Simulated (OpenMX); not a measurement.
# LuAs: 7 runs along one coordinate

System: LuAs (2 atoms in the cell).
Method: Kohn-Sham DFT of a periodic cell, PBE, OpenMX 2013 PBE set, no spin polarisation (OpenMX 3.8.5).

The 7 runs differ only in the geometry, by an even scaling of the cell at fixed fractional positions. The structure derives from a Materials Project entry.

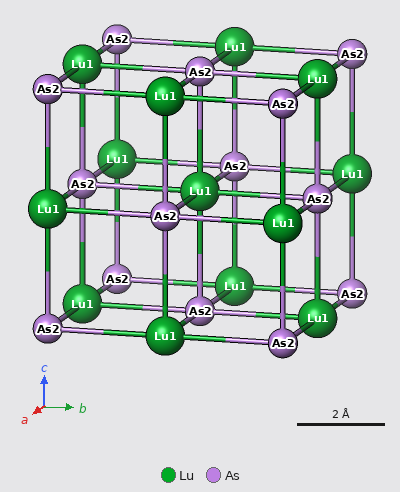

Figure 1. The structure of run 4 (ball-and-stick view of the cell 4 times as large as that of the calculation, set on its symmetry axes, seen slightly off an axis; atoms are numbered from 1 in the order of the input). An atom can appear more than once, as a periodic image.

### Input of run 4
```
System.CurrrentDirectory             ./
System.Name                          LuAs
DATA.PATH                            ./DFT_DATA13
level.of.stdout                      1
level.of.fileout                     0
Species.Number                       2
<Definition.of.Atomic.Species
  Lu  Lu8.0-s3p2d2f1         Lu_PBE13
  As  As7.0-s3p2d2           As_PBE13
Definition.of.Atomic.Species>

Atoms.Number                         2
Atoms.SpeciesAndCoordinates.Unit     FRAC
<Atoms.SpeciesAndCoordinates
    1  Lu    0.5000000000    0.5000000000    0.5000000000   5.500  5.500
    2  As    0.0000000000    0.0000000000    0.0000000000   7.500  7.500
Atoms.SpeciesAndCoordinates>

Atoms.UnitVectors.Unit               Ang
<Atoms.UnitVectors
     0.0000000000    2.8381907470    2.8381907470
     2.8381907470    0.0000000000    2.8381907470
     2.8381907470    2.8381907470    0.0000000000
Atoms.UnitVectors>

scf.XcType                           GGA-PBE
scf.SpinPolarization                 off
scf.ElectronicTemperature            580.226
scf.energycutoff                     500.0
scf.maxIter                          100
scf.EigenvalueSolver                 band
scf.Kgrid                            9 9 9
scf.Mixing.Type                      rmm-diisk
scf.Init.Mixing.Weight               0.05
scf.Min.Mixing.Weight                0.001
scf.Max.Mixing.Weight                0.3
scf.Mixing.History                   25
scf.Mixing.StartPulay                8
scf.criterion                        1.0e-8
scf.stress.tensor                    on
MD.Type                              nomd
```

Command:
```bash
openmx LuAs.dat -nt 1 > LuAs.std
```

Run 6 has the same physical settings and fractional positions; its lattice vectors (Å) are:
```
   0.000000    2.875540    2.875540
   2.875540    0.000000    2.875540
   2.875540    2.875540    0.000000
```

### Results, with one run withheld

| run | volume per atom (Å³) | free energy per atom, from the lowest run given (meV) |
| --- | --- | --- |
| 1 | 21.491 | 67.56 |
| 2 | 21.948 | 42.37 |
| 3 | 22.405 | 23.88 |
| 4 | 22.863 | 10.61 |
| 5 | 23.320 | 2.32 |
| 6 | 23.777 | ? |
| 7 | 24.234 | 0.00 |

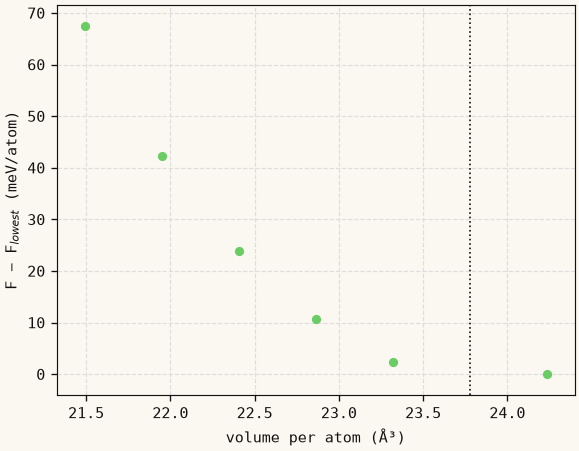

Figure 2. Free energy per atom of the runs given; the dotted line marks run 6.

What should run 6 give?

A cubic polynomial in V^(−2/3) (the Birch–Murnaghan form), fitted to the 6 runs given, misses them by at most 0.19 meV per atom. With x = V^(−2/3) − 0.12480 Å⁻², it reads F = 15.108 + 7530.7 x + 8.6855e+05 x² − 1.486e+06 x³ (meV per atom). At run 6 it gives −0.94 meV per atom, and the run itself gives −0.85. The fit has its minimum at 23.903 Å³ per atom, where V d²F/dV² gives 76.8 GPa: the bulk modulus at this level, since symmetry fixes the shape and the positions.

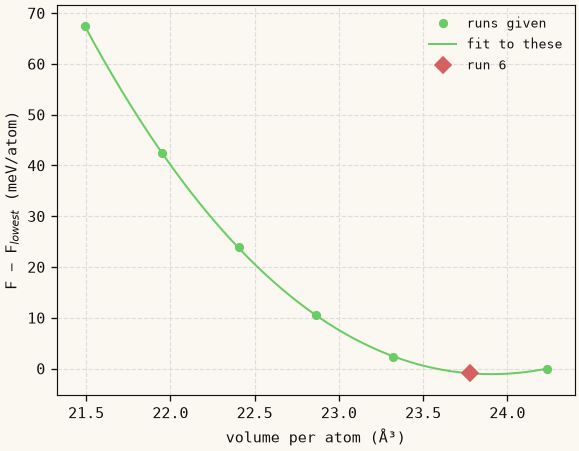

Figure 3. The fit and the withheld run.

### Some lines of the output (run 6)
```
[...]
  Cell_Volume =    320.910983729952 (Bohr^3)
        Total energy (Hartree) at MD = 1
   kloop=0
   kloop=1
   kloop=364
```

Notes: Points of doubt noted for this run: few d functions beyond semicore. With a small basis of atomic orbitals these values can differ much from converged plane-wave results.

Timing: 7 timed runs behind this (PBE single point; inputs of 2 atoms) took 96 s to 1.9 min of wall time each (median 1.7 min), on one thread of AMD EPYC 9R45 (Zen 5). The hosts were shared with other jobs, which can slow a run.
